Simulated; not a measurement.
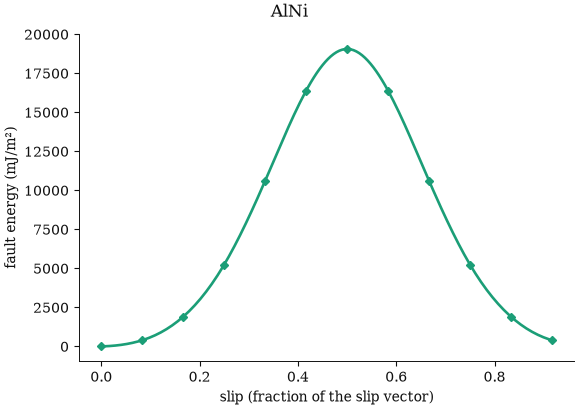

The picture above shows the fault energy against slip for AlNi, space group Pm-3m (No. 221).

Structure:
```
CELL_PARAMETERS angstrom
0.00000 -2.89308 0.00000
0.00000 0.00000 -2.89308
8.67925 0.00000 0.00000
ATOMIC_POSITIONS crystal
Al 0.00000 0.00000 0.91665
Al 0.00000 0.00000 0.24998
Al 0.00000 0.00000 0.58332
Ni 0.50000 0.50000 0.08332
Ni 0.50000 0.50000 0.41665
Ni 0.50000 0.50000 0.74998
```

Method: rigid slide of a crystal across a plane by tilting cell vector c, one fault a cell, unrelaxed, by plane-wave density functional theory with PAW datasets, free energies less that of the undisturbed cell; scalar-relativistic. Level: PBE, no spin polarisation.

```
          setting                                        value
      wave cutoff                                       420 eV
           k mesh                                      20×20×7
      occupations                                     Gaussian
   smearing width                                      0.15 eV
          k shift                       (0, 0, 0) (mesh steps)
            start                                      relaxed
height of the cut                0 (fraction of cell vector c)
      slip vector  (1, -1) (multiples of cell vectors a and b)
```

The points at slip 0.5833, 0.6667, 0.75, 0.8333 and 0.9167 follow from computed ones by symmetry.

From this curve and the settings, what does the calculation give for the shear traction at the same points?

The shear traction goes from 0 GPa at slip 0.0000 to −25 GPa at 0.9167, not monotonically, with a high of 177 GPa at 0.3333 and a low of −177 GPa at 0.6667.

```csv
slip (fraction of the slip vector),shear traction (GPa)
0.0000,0
0.0833,25
0.1667,67
0.2500,130
0.3333,177
0.4167,143
0.5000,0
0.5833,-143
0.6667,-177
0.7500,-130
0.8333,-67
0.9167,-25
```

Caveats: atoms far too close at some points of the scan; no spin polarisation, a magnetic state may lie lower.

Time and hardware: 7 of the runs behind this (PBE single point; inputs of 6 atoms) needed 14 to 85 s of wall time each (median 71 s), on 2 threads of Arm Neoverse V2 or Intel Xeon 6975P-C (Granite Rapids). Launch command: `dft run input.yaml --threads 2 --pin off --max-ram 5120MiB --backend cpu --events-out ev --progress --plain --runs-dir out`. The hosts were shared, so the times are rough. The program was a development build.
